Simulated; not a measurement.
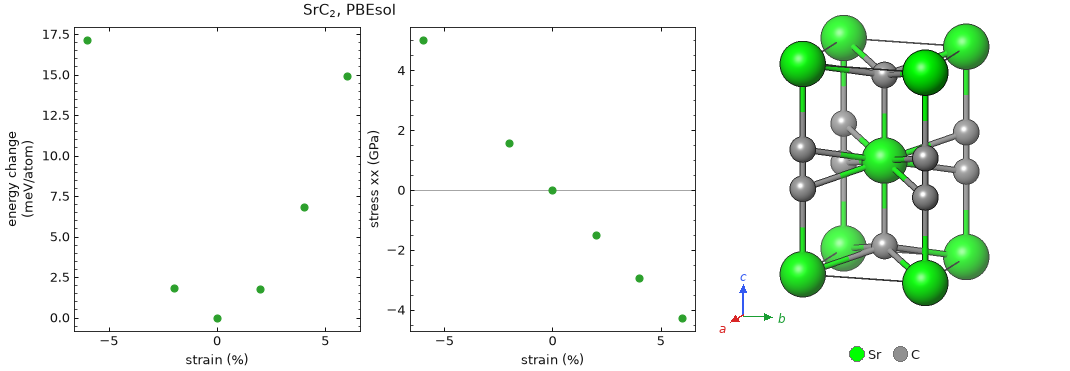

The figure shows the energy change and stress xx against strain for SrC₂, space group I4/mmm (No. 139). The cell is drawn beside the plot.

Cell as given: a = 4.050 Å, b = 4.050 Å, c = 6.744 Å, α = 90.00°, β = 90.00°, γ = 90.00°; 6 atoms.

How it was computed, with an electronic-structure code: energy, stress and cell of a relaxed crystal along a series of strains, atoms and what the cell freedom names relaxed within the symmetry; stress is positive in compression; plane waves with PAW datasets, Γ-centred k mesh; energies extrapolated to zero smearing. Level: PBEsol, no spin polarisation.

- wave cutoff: 420 eV
- k mesh: 8×8×4
- occupations: Gaussian
- smearing width: 0.02 eV
- strain kind: uniaxial along a
- cell freedom: lengths b and c free, angles held

The point at strain −4 % is left out of the plot. What does the calculation give there?

```
strain (%)  energy change (meV/atom)  stress xx (GPa)
        -4                      7.43             3.25
```

Wall-clock times with 6 atoms in the input: PBEsol single point, 2.8 s; PBEsol cell relaxation (6 runs), 26 to 37 s each. They ran on one thread of AMD EPYC 9R45 (Zen 5). Each time covers all that its run computed. The hosts were shared, and the program was a development build.
